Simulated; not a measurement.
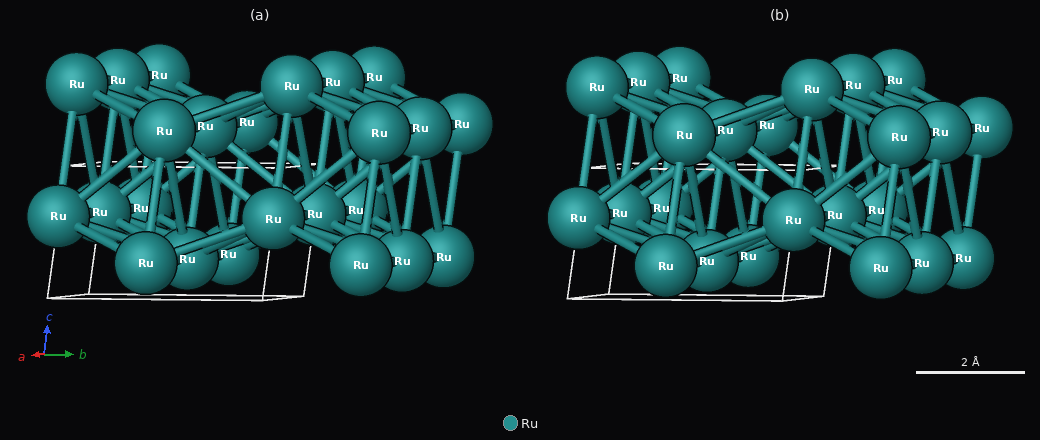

The structure of solid Ru (set up in P2_1/m) before (left) and after (right) a relaxation, at one scale.

Style: ball-and-stick. Shown: the cell of the calculation, reduced to other axes, repeated 3 × 2 × 2 with one cell outlined, from a free direction. Lengths and directions refer to the drawn axes.

Case: film's bulk on the substrate's plane, third vector and atoms relaxed.

The calculation used an electronic-structure code, DFT PBE, scalar-relativistic, plane waves, PAW.

Input
```yaml
crystal:
  lattice:
    - [4.1973183, 0.0, 0.0]
    - [0.0, 6.8307327999, 0.0]
    - [0.0, -2.4395474285, 0.9316273182]
  atoms:
    - { symbol: Ru, position: [0.25, 0.3333333333, 0.3333333333] }
    - { symbol: Ru, position: [0.75, 0.6666666667, 0.6666666667] }
basis:
  ecutwfc: 420
kpoints:
  mp_grid: { grid: [8, 5, 36] }
hamiltonian:
  xc: pbe
scf:
  occupations: { method: gaussian, width: 0.1 }
output:
  forces: true
  stress: true
  eigenvalues: true
  write_density: true
  write_potential: true
  elf: true
  volumetric_format: npy
relax:
  adjacent_minimum: "off"
  f_tol: 0.01
  max_steps: 50
  cell: { fix: [a, b, gamma], stress_tol: 0.1 }
```

Run as
```bash
dft run input.yaml --threads 4 --pin off --max-ram 8192MiB --backend cpu --events-out ev --progress --plain --runs-dir out
```

Question: Summarise the run.

Answer: The largest moves relative to the cell, 0.018 Å, are those of Ru1 and Ru2. Ru1 goes along [−1 0 3]. The volume changes by −1.6 %, with a 2.611 → 2.610 Å (0.0 %), b unchanged at 4.197 Å, c 2.698 → 2.671 Å (−1.0 %), β 115.4° → 116.1°. Some distances before and after: Ru1–Ru1 2.837 → 2.795 Å, Ru1–Ru2 2.656 → 2.624 Å, Ru1–Ru1 (another image) 2.698 → 2.671 Å, Ru1–Ru2 (another image) 2.577 → 2.597 Å. The space group, which depends on the tolerance, stays P2_1/m (No. 11). Over 3 accepted moves (4 points after the start) the energy falls by 9.5 meV per atom. Largest force component: 0.3 eV/Å at the start, 0.004 eV/Å at the end. Pressure: 12.85 GPa at the start and 17.92 GPa at the end. At 1 point the geometry stayed and the basis and grid were re-selected for the new cell (energy shift of 0.1 meV per atom at most each time).

The PBE cell relaxation behind this (2 atoms in its input) took 42 s (wall time) on 4 threads of Arm Neoverse N1, with a peak memory of 0.52 GiB. The host was shared with other jobs. The program was a development build.
